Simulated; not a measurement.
System: Br, space group Cmce (No. 64), 4 atoms in the primitive cell.

```
Br
1.0
     3.36325   -2.32255    0.00000
     3.36325    2.32255    0.00000
     0.00000    0.00000    8.70230
Br
4
Direct
  0.36510 0.63490 0.39010
  0.13490 0.86510 0.89010
  0.63490 0.36510 0.60990
  0.86510 0.13490 0.10990
```

PBEsol, all-electron LAPW, relativistic spinors, spin-orbit coupling, no magnetisation, 5×5×2 k mesh, Fermi-Dirac smearing of 0.05 eV.

What does the calculation give for the electronic structure? The path is Γ–X–S–R–A–Z–Γ–Y.

The material is gapped. The gap along this path is 1.70 eV and indirect, from the valence-band top at R to the conduction-band bottom between Γ and X; the smallest direct gap is 1.76 eV, between Γ and X. At Γ the lowest conduction band lies only 0.02 eV higher. At Γ the top valence band lies only 0.07 eV lower. The top valence band spans 0.5 eV and the lowest conduction band 0.7 eV. The direct gaps are 1.85 eV at Y, 2.08 eV at Z and 2.10 eV at R.

LDA, GGA and most meta-GGA functionals understate gaps. In reduced coordinates of the cell that was run, X is (0.369, −0.369, 0), S is (0, −0.5, 0), R is (0, −0.5, −0.5), A is (0.369, −0.369, −0.5), Z is (0, 0, −0.5) and Y is (−0.5, −0.5, 0).

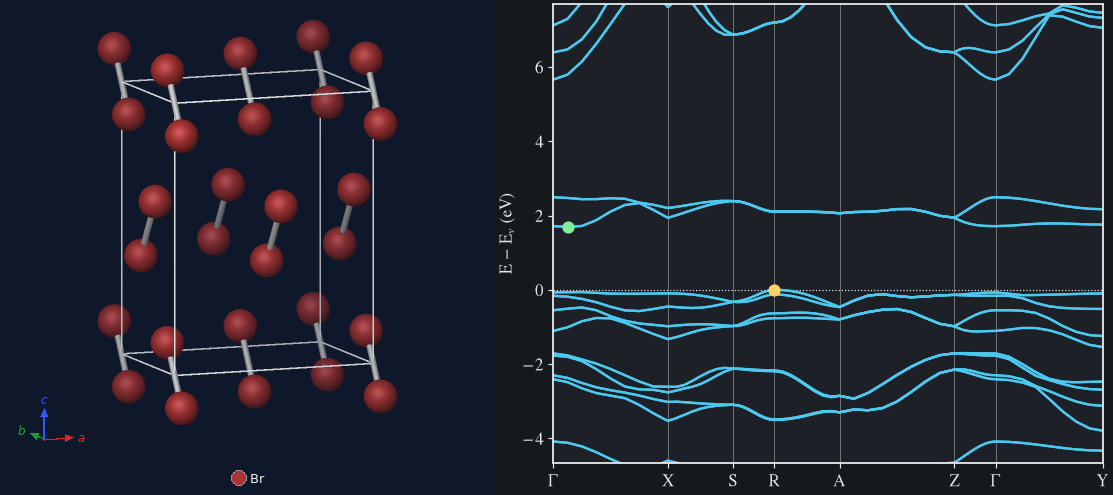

Band structure, beside the structure. Energies are counted from the top of the valence band. The path runs straight from each named point to the next.

Run time: the PBEsol band structure with spin-orbit coupling behind this (4 atoms in its input) needed 5.8 min of wall time on 2 threads of Arm Neoverse V2, with a peak memory of 1 GiB. The command was `dft run input.yaml --threads 2 --pin off --max-ram 8192MiB --backend cpu --events-out ev --progress --plain --runs-dir out`. The host was shared, and the program was a development build.
